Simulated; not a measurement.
# Calculations on NiBi

### Relaxation

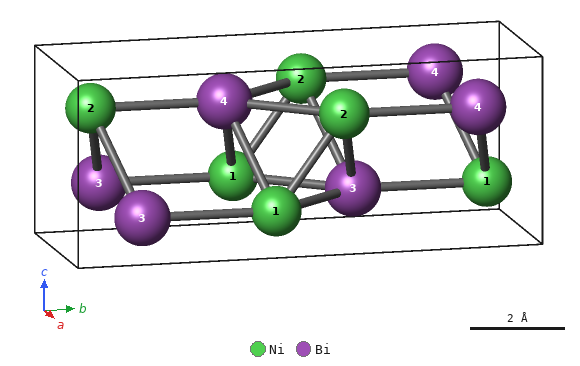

Solid NiBi (set up in Cmcm), before the relaxation. A ball-and-stick model of the conventional cell (2 times the calculation's cell), seen slightly off an axis. Lengths and directions refer to the drawn axes.

Case: volume × 1.10, shape and atoms relaxed.

The calculation used DFT PBEsol, scalar-relativistic, plane waves, PAW.

The input:
```yaml
crystal:
  lattice:
    - [1.9005287555, -5.1374151244, 0.0]
    - [1.9005287555, 5.1374151244, 0.0]
    - [0.0, 0.0, 4.1127569547]
  atoms:
    - { symbol: Ni, position: [0.573319541, 0.426680459, 0.25] }
    - { symbol: Ni, position: [0.426680459, 0.573319541, 0.75] }
    - { symbol: Bi, position: [0.861375988, 0.138624012, 0.25] }
    - { symbol: Bi, position: [0.138624012, 0.861375988, 0.75] }
basis:
  ecutwfc: 420
kpoints:
  mp_grid: { grid: [12, 12, 10] }
hamiltonian:
  xc: pbesol
scf:
  occupations: { method: gaussian, width: 0.1 }
output:
  forces: true
  stress: true
  eigenvalues: true
relax:
  adjacent_minimum: "off"
  f_tol: 0.01
  max_steps: 30
  cell: { stress_tol: 0.1, fix: [volume] }
```

Run as
```bash
dft run input.yaml --threads 1 --pin off --max-ram 2560MiB --backend cpu --events-out ev --progress --plain --runs-dir out
```

Question: What does the optimiser find from here?

Answer: After 3 accepted moves (4 points after the start) the energy has fallen by 1.2 meV per atom. Largest force component: 0.1 eV/Å at the start, 0.0012 eV/Å at the end. The pressure goes from −7.96 to −7.39 GPa. At 1 point the geometry stayed and the basis and grid were re-selected for the new cell (energy shift of less than 0.05 meV per atom at most each time). The largest moves relative to the cell, 0.029 Å, are those of Ni1 and Ni2. Ni2 goes along −b. By element the largest moves are Ni 0.029 Å, Bi 0.018 Å. The drawn cell changes at constant volume: a 3.801 → 3.785 Å (−0.4 %), b 10.275 → 10.339 Å (+0.6 %), c 4.113 → 4.105 Å (−0.2 %). Among the contacts that change: Ni1–Bi3 2.960 → 3.026 Å, Ni1–Ni2 2.549 → 2.517 Å, Ni1–Bi3 (another image) 2.890 → 2.860 Å, Ni1–Bi4 2.879 → 2.875 Å. The space group stays Cmcm (No. 63). The run took 3.8 min on 1 thread of Arm Neoverse V1, with other jobs on the host, peak memory 0.82 GiB.

Limits of the set-up: an element that often carries a moment was run without spin polarisation.

### Relaxation

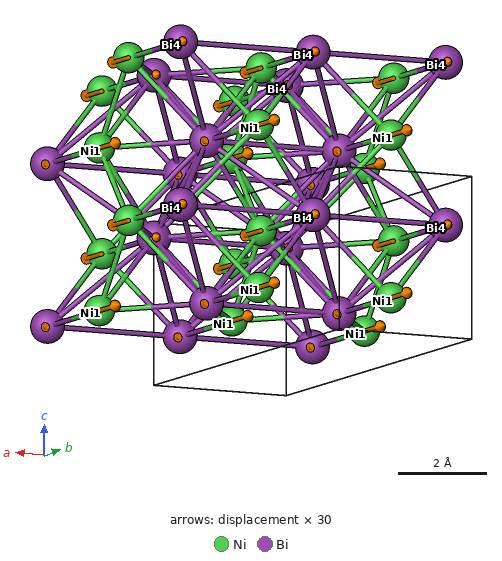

This is a relaxation of a crystal of NiBi (set up in Cmcm) (coarse preliminary run). The starting structure is drawn; orange arrows show the displacements (the part carried along by the change of the cell is left out), magnified 30 times.

The picture is a ball-and-stick view of the conventional cell (2 times the calculation's cell), repeated 2 × 1 × 2 with one cell outlined, seen from a free direction. Lengths and directions refer to the drawn axes.

Computed with DFT PBEsol, scalar-relativistic, plane waves, PAW. (plane-wave cutoff 420 eV; k-point mesh 6 × 6 × 6; occupations gaussian; smearing width 0.1 eV; no spin polarisation; cell and atoms relaxed; force threshold 0.05 eV/Å; at most 80 steps)

What did the optimiser do to the structure, and how much energy did it gain?

The energy falls by 1.181 eV per cell of the calculation in 4 accepted moves (5 points after the start). The largest force component goes from 0.31 to 0.021 eV/Å. The pressure goes from 34.78 to 0.16 GPa. The SCF was repeated once at an unchanged geometry on a basis and grid sized afresh for the cell, which shifted the energy by 11.7 meV per cell of the calculation at most. The largest moves relative to the cell, 0.035 Å, are those of Ni atoms. By element the largest moves are Ni 0.035 Å, Bi 0.009 Å. The volume changes by +21.9 %, with a 3.387 → 3.668 Å (+8.3 %), b 9.408 → 9.962 Å (+5.9 %), c 3.759 → 3.996 Å (+6.3 %). Near-neighbour distances that change, for instance: Bi–Bi 3.387 → 3.668 Å, Bi–Bi 3.252 → 3.481 Å, Bi–Ni 2.632 → 2.831 Å, Bi–Ni 2.598 → 2.789 Å. The space group stays Cmcm (No. 63).

Limits of the set-up: an element that often carries a moment was run without spin polarisation.

### A change

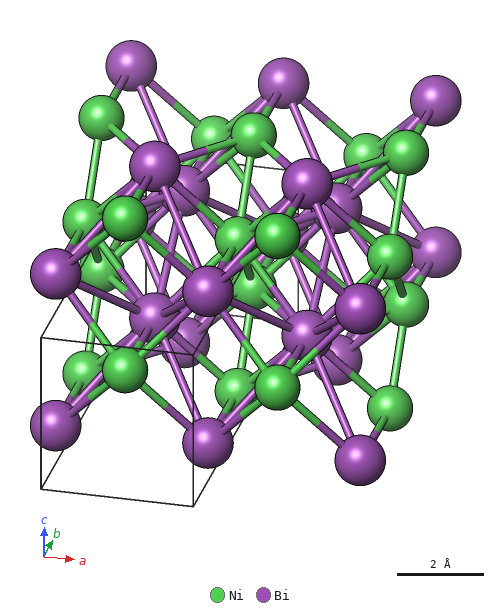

The starting point is a crystal of NiBi (set up in Cmcm). The picture is a ball-and-stick view of the conventional cell (2 times the calculation's cell), repeated 2 × 1 × 2 with one cell outlined, seen from a free direction. Lengths and directions refer to the drawn axes.

These are results of an electronic-structure code, DFT PBEsol, scalar-relativistic, plane waves, PAW, not measurements. Settings: plane-wave cutoff 420 eV; k-point mesh 12 × 12 × 10; occupations gaussian; smearing width 0.1 eV; no spin polarisation.

The variant: The volume is changed by +6.0 %. The cell's shape and the atoms are relaxed at that volume.

Input file:
```yaml
crystal:
  lattice:
    - [1.879025239, -5.0697569509, 0.0]
    - [1.879025239, 5.0697569509, 0.0]
    - [0.0, 0.0, 4.0620529247]
  atoms:
    - { symbol: Ni, position: [0.5749175439, 0.4250824561, 0.25] }
    - { symbol: Ni, position: [0.4250824561, 0.5749175439, 0.75] }
    - { symbol: Bi, position: [0.8605135251, 0.1394864749, 0.25] }
    - { symbol: Bi, position: [0.1394864749, 0.8605135251, 0.75] }
basis:
  ecutwfc: 420
kpoints:
  mp_grid: { grid: [12, 12, 10] }
hamiltonian:
  xc: pbesol
scf:
  occupations: { method: gaussian, width: 0.1 }
output:
  forces: true
  stress: true
  eigenvalues: true
relax:
  adjacent_minimum: "off"
  f_tol: 0.01
  max_steps: 30
  cell: { stress_tol: 0.1, fix: [volume] }
```

Command:
```bash
dft run input.yaml --threads 1 --pin off --max-ram 2560MiB --backend cpu --events-out ev --progress --plain --runs-dir out
```

Question: What is the effect?

Answer: The drawn cell changes as follows: a 3.688 → 3.754 Å (+1.8 %), b 9.950 → 10.149 Å (+2.0 %), c 3.979 → 4.062 Å (+2.1 %); the volume changes by +6.0 %. The largest moves relative to the cell, 0.030 Å, are those of Ni1 and Ni2. Ni2 goes along −b. By element the largest moves are Ni 0.030 Å, Bi 0.016 Å. Among the bonded contacts that change: Bi–Ni 2.822 → 2.923 Å, Bi–Bi 3.484 → 3.572 Å, Bi–Ni 2.786 → 2.844 Å, Bi–Bi 3.426 → 3.470 Å. The space group stays Cmcm (No. 63). Energy change: +19.0 meV per atom. The pressure goes from 0.0 to −5.1 GPa.

Drawn alike, the variant:

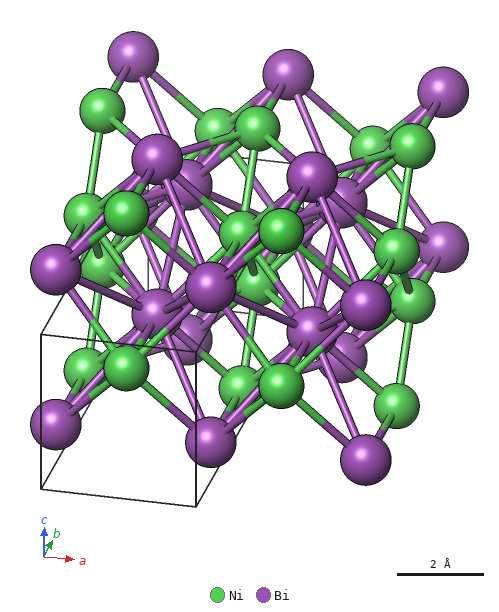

Limits of the set-up: an element that often carries a moment was run without spin polarisation.
